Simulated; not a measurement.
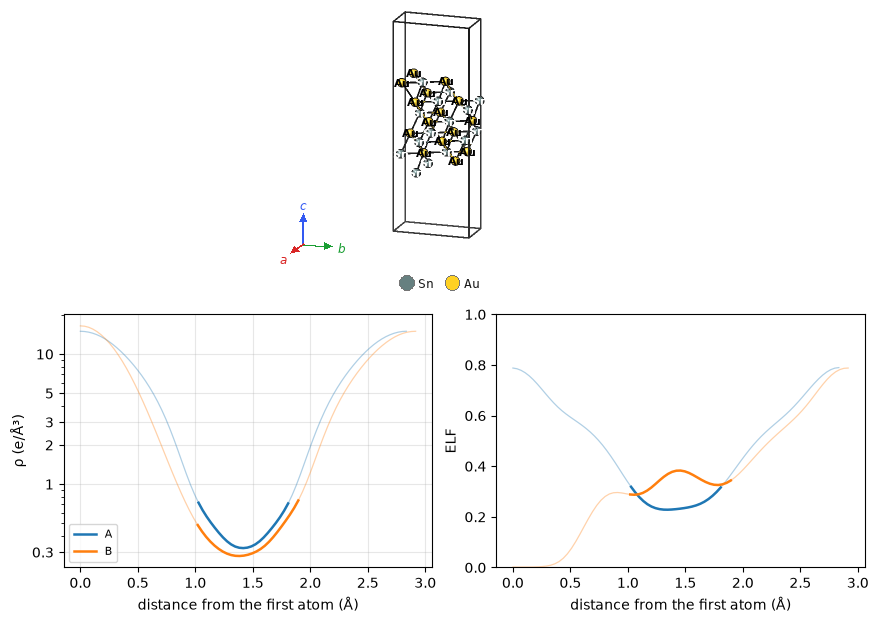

Figure. SnAu (slab). Valence charge density (pseudo) and ELF along straight lines between neighbouring atoms. Thin, pale parts lie inside the atomic spheres. The structure is drawn too.

Not relaxed (largest force component 1.0 eV/Å).

Level of theory: DFT PBE, scalar-relativistic, plane waves, PAW.

Core electrons are frozen (PAW), and the valence fields are smoothed inside the atomic spheres.

```cif
data_structure
_symmetry_space_group_name_H-M 'P 1'
_symmetry_Int_Tables_number 1
_cell_length_a 4.4142
_cell_length_b 9.5185
_cell_length_c 26.0060
_cell_angle_alpha 90.000
_cell_angle_beta 90.000
_cell_angle_gamma 90.000
_cell_volume 1092.69
loop_
_atom_site_label
_atom_site_type_symbol
_atom_site_fract_x
_atom_site_fract_y
_atom_site_fract_z
_atom_site_occupancy
Sn1 Sn 0.00000 0.30377 0.28840 1
Sn2 Sn 0.50000 0.01883 0.34677 1
Au1 Au 0.50000 0.32259 0.36136 1
Au2 Au 0.00000 0.82259 0.36136 1
Sn3 Sn 0.50000 0.62636 0.37596 1
Sn4 Sn 0.00000 0.34142 0.43433 1
Au3 Au 0.00000 0.64519 0.44892 1
Au4 Au 0.50000 0.14519 0.44892 1
Sn5 Sn 0.00000 0.94895 0.46352 1
Sn6 Sn 0.50000 0.66402 0.52189 1
Au5 Au 0.50000 0.96778 0.53648 1
Au6 Au 0.00000 0.46778 0.53648 1
Sn7 Sn 0.50000 0.27155 0.55108 1
Sn8 Sn 0.00000 0.98661 0.60945 1
Au7 Au 0.00000 0.29038 0.62404 1
Au8 Au 0.50000 0.79038 0.62404 1
Sn9 Sn 0.00000 0.59414 0.63864 1
Sn10 Sn 0.50000 0.30921 0.69701 1
Au9 Au 0.50000 0.61297 0.71160 1
Au10 Au 0.00000 0.11297 0.71160 1
```

**Which curve belongs to which contact (Au–Au and Sn–Au)? The first atom named is at distance zero.**

Curve A: Au–Au (2.83 Å): the density is about 0.32 e/Å³ at the midpoint; the ELF is about 0.25 at the midpoint: no shared electron pair shows on this line. Curve B: Sn–Au (2.92 Å): ρ is about 0.29 e/Å³ halfway; the ELF is about 0.40 at the midpoint.

The PBE single point behind this (20 atoms in its input) took 2.1 min on 4 threads of Intel Xeon Platinum 8488C (Sapphire Rapids), with a peak memory of 5 GiB. Launch command: `dft run input.yaml --threads 4 --pin off --max-ram 10240MiB --backend cpu --events-out ev --progress --plain --runs-dir out`. The host was shared, so the time is rough. The program was a development build.
